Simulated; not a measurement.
# Run report: SiC, single-point calculation

System: SiC (R3m, 2 atoms in the cell).
Method: DFT, PBEsol, plane waves, PAW, no spin polarisation.

The structure derives from an entry of the Crystallography Open Database.

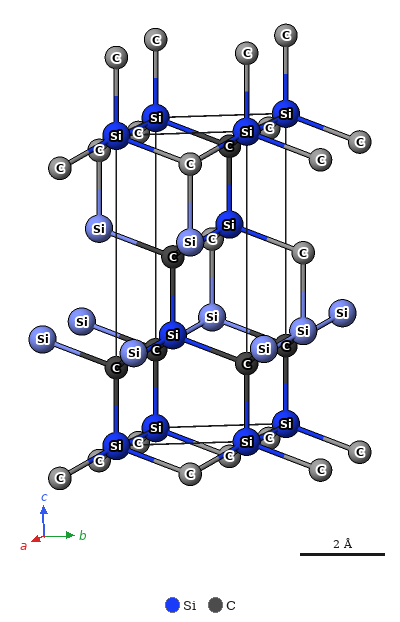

*The structure as given in the input (ball-and-stick view of the cell 3 times as large as that of the calculation, set on its symmetry axes, seen slightly off an axis; neighbours outside the cell are drawn fainter).*

## Input
```yaml
crystal:
  lattice:
    - [3.1962448315, 0.0, 1.44326e-05]
    - [-1.5981224157, 2.7680292208, -1.44326e-05]
    - [1.5981332823, -0.9226826807, 2.4963412777]
  atoms:
    - { symbol: Si, position: [0.001262548, -0.001262548, -0.003787874] }
    - { symbol: C, position: [0.748737452, 0.251262548, 0.753787874] }
basis:
  ecutwfc: 420
kpoints:
  mp_grid: { grid: [9, 9, 11] }
hamiltonian:
  xc: pbesol
scf:
  occupations: { method: gaussian, width: 0.02 }
  convergence: { dr2_threshold: 0.0001 }
output:
  forces: true
  eigenvalues: true
  stress: true
```

Hardware: 2 threads of an Arm (aarch64) CPU, shared host.

Run as:
```bash
dft run input.yaml --threads 2 --pin off --max-ram 6144MiB --backend cpu --events-out ev --progress --plain --runs-dir out
```

## Log
```
Warning: 4 symmetry operations that the atoms keep within the bar at which the run's group was sought (crystal.symmetry.tolerance 1.0e-5, or twice it) were not taken beside the 2 unitary ones that the detection took (of a slab, those that keep its plane). If the more symmetric cell is meant, write the vectors of crystal.lattice to more decimals, or, with the positions in fractional coordinates, give it by lengths and angles (which lays the cell in the standard orientation, to which the deck's other Cartesian keys then refer), with the lengths that are meant to be equal typed equal, the angles likewise, and each angle that the symmetry fixes typed at its exact value (of a frozen-density pass: in the run whose state it reads). The detection then takes those 4 too, where the atoms keep them as a group. The lattice (crystal.lattice as typed, or as saved on a frozen-density pass laid at its state's geometry) misses each of them by more than the tolerance, the farthest off changing a squared length by the fraction 1.8e-5. The run does not impose them: its cell is that one, or, where this deck is also told that its lattice was moved onto its group, that cell laid onto the operations that were taken. If the cell is strained on purpose, what lies past the tolerance is rightly left out.
Warning: scf.convergence.dr2_threshold = 1e-4 eV is looser than this run's default, which is 1e-7 eV or tighter. The error in the forces grows as the threshold's square root, so leave the key out unless less accurate forces are enough
Warning: output.stress: scf.convergence.dr2_threshold = 1e-4 eV is looser than the 2e-10 eV advised for a printed stress (1e-10 eV for each atom of the cell: 2). What an SCF threshold leaves in a stress goes as its square root, and in the free energy as the threshold itself, and one threshold admits the most on a small cell: of the crystals measured, under no hybrid functional and no lock of the moments, on runs that ended without the residual-converged pass, on stresses that held no estimate of that error, the worst erred by over 100 MPa in a component at 1e-7 eV an atom and by under 5 at 1e-10. Set scf.convergence.dr2_threshold to 2e-10 eV or tighter. The threshold is an SCF's pass mark: one that does not reach it within its budget of iterations ends unconverged, or closes short of it on a stop that the run arms, and scf.convergence.dr2_threshold's page says what that costs each kind of run
Engine: dft, aarch64-unknown-linux-gnu
Pseudopotentials: kind: paw
Pseudopotential: Si, paw, valence charge 4, recommended cutoff 420 eV (normal), Si.paw
Pseudopotential: C, paw, valence charge 4, recommended cutoff 420 eV (normal), C.paw
Functional definition: PBEsol
  exchange = pbesol_x
  correlation = pbesol_c
Crystal: 2 atoms, lattice volume = 22.086 Å³
Basis set: ecut = 420 eV, 435 PW (Γ), exchange–correlation on 48×48×48 points (8 copies of the dense FFT grid, shifted against one another)
Bands: 8, of which v1, the nominal top of the filled ones, is band 4 counted from 1 (3 counted from 0)
Symmetry: 2 space group operations
k-points: 250 of 891 (time reversal used)
Non-local potential: Si, projectors of the file, l = 0: 2, l = 1: 2, l = 2: 2
Non-local potential: C, projectors of the file, l = 0: 2, l = 1: 2, l = 2: 1
PAW form: soft (Blöchl's): semilocal exchange-correlation on the pseudo side does not see the compensation charge
PAW frozen core: Si, regenerated for the run's functional, and the local potential with it (the file was generated under x = pbe(κ = 0.804, μ = 0.2195149727645171), c = pbe(β = 0.06672455060314922))
PAW frozen core: C, regenerated for the run's functional, and the local potential with it (the file was generated under x = pbe(κ = 0.804, μ = 0.2195149727645171), c = pbe(β = 0.06672455060314922))
PAW one-centre angular grid: Si, 110 points (default); XC on 64 Gauss nodes
PAW one-centre angular grid: C, 110 points (default); XC on 64 Gauss nodes
Initial density: superposition of atomic densities (neutral atoms: chi_scale 0, normalization atom), corrected by the library's trained network
Initial wavefunctions: pseudopotential atomic-orbital guess
Functional: x = pbesol(κ = 0.804, μ = 0.12345679012345678), c = pbesol(β = 0.046)
SCF iter   1: F=—  HF=-868.613480 eV  |F-HF|=—  |Δ(HF+E_count)|=         —  Δρ=8.76e-3  dr2=2.13e-2  ethr=1.77e-3  ⟨swp⟩=6.1  Hψ=16918  notcnv=0
preconditioner: auto → none  [insulator: Δε(μ)=1.020 eV  Ē_g=13.343 eV  σ=0.020 eV  W_gap=1.00  n_scr=0 (ndim 8)  ℏωp=22.3 eV  f_vac=0.000  D(μ)=0.00/eV (n_scr^D=0)  ε∞_Penn≈3.8]
SCF iter   2: F=—  HF=-868.607926 eV  |F-HF|=—  |Δ(HF+E_count)|=   5.55e-3  Δρ=2.86e-3  dr2=1.68e-3  ethr=2.66e-4  ⟨swp⟩=2.6  Hψ=5357  notcnv=0
SCF iter   3: F=—  HF=-868.607452 eV  |F-HF|=—  |Δ(HF+E_count)|=   4.74e-4  Δρ=7.65e-4  dr2=9.32e-5  ethr=2.10e-5  ⟨swp⟩=2.5  Hψ=3830  notcnv=0
iter 4 did not close the SCF: its close was put off for the readings that it lacked (scf_convergence_deferred on its scf_iter line)
SCF iter   4: F=-868.607454 eV  HF=-868.607454 eV  |F-HF|=6.47e-7  |Δ(HF+E_count)|=   1.97e-6  Δρ=1.04e-4  dr2=1.16e-6  ethr=1.16e-6  ⟨swp⟩=2.0  Hψ=2999  notcnv=0
iter 5 did not close the SCF: its close was put off for the readings that it lacked (scf_convergence_deferred on its scf_iter line)
SCF iter   5: F=-868.607454 eV  HF=-868.607454 eV  |F-HF|=1.94e-8  |Δ(HF+E_count)|=   7.75e-7  Δρ=1.21e-5  dr2=3.27e-8  ethr=1.45e-8  ⟨swp⟩=2.3  Hψ=3077  notcnv=0
SCF iter   6: F=-868.607454 eV  HF=-868.607454 eV  |F-HF|=7.85e-10  |Δ(HF+E_count)|=   9.16e-9  Δρ=3.34e-6  dr2=2.02e-9  ethr=4.09e-10  ⟨swp⟩=1.0  Hψ=5735  notcnv=0
SCF 1 converged in 6 iterations: F = -868.607454 eV  dr2 = 2.02e-9
  greatest PAW one-centre occupation: 0.636 electrons in one spin orbital (limit 2), on the C atom at site 1 (counted from 0), in its partial waves of l = 0
```

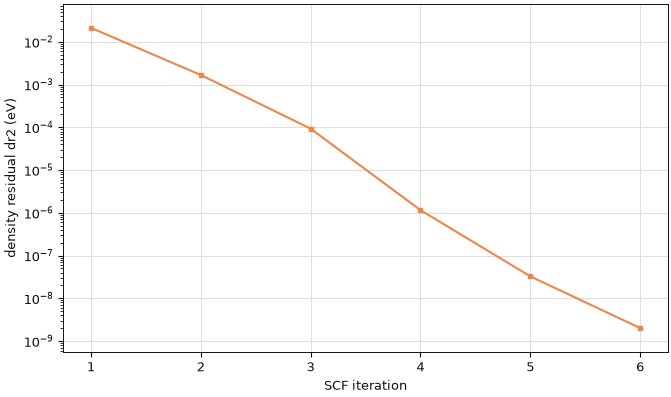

*Convergence of the self-consistent field: density residual dr2 against the SCF iteration.*

The residual falls at every step.

```
SCF converged after 6 iterations
Free energy (F): -868.607454 eV
Harris-Foulkes:  -868.607454 eV  (|F-HF|=7.85e-10)
Internal energy: -868.607454 eV  (E = F + TS)
E sigma→0 (E₀):  -868.607454 eV
Fermi energy:    9.416248 eV
--- Per-component energies (eV) ---
  E_band       = 23.043331
  E_kinetic    = 131.822388
  E_local      = -107.798091  (includes V_loc(G=0)·N_el)
  E_nonlocal   = 51.210471
  E_hartree    = 32.208011
  E_xc         = -103.438500
  E_vxc        = -107.631089  (∫ρ·V_xc dr)
  E_paw        = -594.033483  (= ΣΔE_a)
  E_vpaw       = -8.976076  (= ΣTr[D̂ρ^β])
  E_aug_tail   = 0.000013  (compensation charges beyond the density's cutoff)
  E_ewald      = -278.630924
  E_core_change = 0.052661  (= ΣΔE_core)
  E_smearing   = -0.000000  (= −TS)
  E_closure    = -0.000000  (closes the sum)
  Σ components = -868.607454   (vs F -868.607454, Δ=0.00e0)
--- Forces (eV/Å), atoms counted from 1 ---
  atom   1  Si    -0.00000073     0.00000042     0.00000464
  atom   2  C      0.00000059    -0.00000034    -0.00000456
  max |Σ_I F_I| component: 1.41e-7 eV/Å
--- Stress (GPa, compression-positive) ---
      -18.904148       0.000441      -0.000071
        0.000441     -18.903638       0.000041
       -0.000072       0.000041       0.007357
  P = ⅓ Tr σ = -12.6001 GPa (-126.001 kbar)
--- Band table (eV; the first three rows and the last of 250) ---
  k-point 0: bands = ["-6.3018", "8.5063", "8.5063", "8.8473", "13.7796", "15.1407", "15.1408", "16.3054"]
  k-point 1: bands = ["-6.1372", "8.0656", "8.3735", "8.3735", "13.8999", "15.3737", "15.3738", "16.4244"]
  k-point 2: bands = ["-5.6488", "6.3062", "8.0627", "8.0627", "13.7341", "15.7840", "15.7840", "17.0477"]
  k-point 249: bands = ["-1.5064", "1.0826", "5.1792", "5.3818", "10.2316", "13.2610", "21.1675", "21.4118"]
```

## Key numbers

```csv
quantity,value
outcome,converged
space group (tolerance 0.01 Å),R3m (160)
electrons treated,8
free energy,−868.6075 eV
Fermi energy,9.416 eV
gap on the k-point mesh,1.14 eV
pressure,−12.60 GPa
largest force (length of the vector),under 0.001 eV/Å
wall time,2.1 s (CPU time 4 s)
peak memory,0.34 GiB
```

Settings chosen away from the usual ones: scf.convergence.dr2_threshold set to 0.0001. These settings are looser than, or depart from, a standard set-up, so the numbers are not reference values for this system. Warnings of the run: the SCF threshold is loose for the printed forces; near-symmetries of the structure were not used; the SCF threshold is looser than advised for the printed stress.
